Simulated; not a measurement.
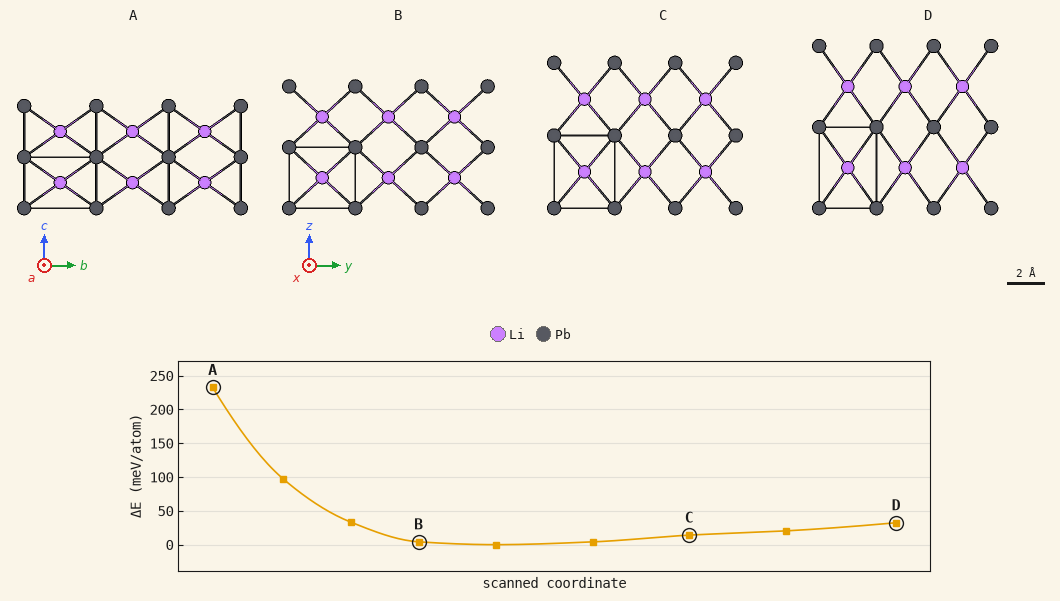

Frames of a one-coordinate scan of solid LiPb (Pm-3m). x, y and z are the Cartesian axes of the input. Style: ball-and-stick. Shown: the cell of the calculation, repeated 2 × 3 × 2 with one cell outlined, along the a axis.

Theory: DFT LDA, scalar-relativistic, plane waves, PAW. (plane-wave cutoff 420 eV; k-point mesh 16 × 16 × 16; occupations gaussian; smearing width 0.15 eV; no spin polarisation). Energies (free energies at the smearing named) are counted from the cell as listed in its source, which wasn't relaxed.

Q: Which coordinate changes from frame to frame?

A: The ratio of the cell's length along z to its lengths across, counted as 1 for the reference, is changed at fixed volume (a tetragonal or Bain path), with the atoms kept at their fractional coordinates. In the frames the relative ratio is 0.707 (A), 0.92 (B), 1.20 (C), 1.414 (D). Of the computed points the lowest is at the relative ratio 1.00, 0.0 meV/atom. The end points stand at 232.6 meV/atom (0.707) and 32.4 meV/atom (1.414). The unrelaxed reference is under a pressure of −1.9 GPa. The distortion takes the space group from Pm-3m to P4/mmm. At the relative ratio 1.414 the cell of the drawing goes a 3.522 → 3.138 Å, b 3.522 → 3.138 Å, c 3.522 → 4.437 Å.

Time and hardware: 9 of the runs behind this (LDA single point; inputs of 2 atoms) took 4.1 to 13 s of wall time each (median 9.5 s), on one thread (processor not recorded). Launch command: `dft run input.yaml --threads 1 --pin off --max-ram 1228MiB --backend cpu --events-out ev --progress --plain --runs-dir out`. The program was a development build.
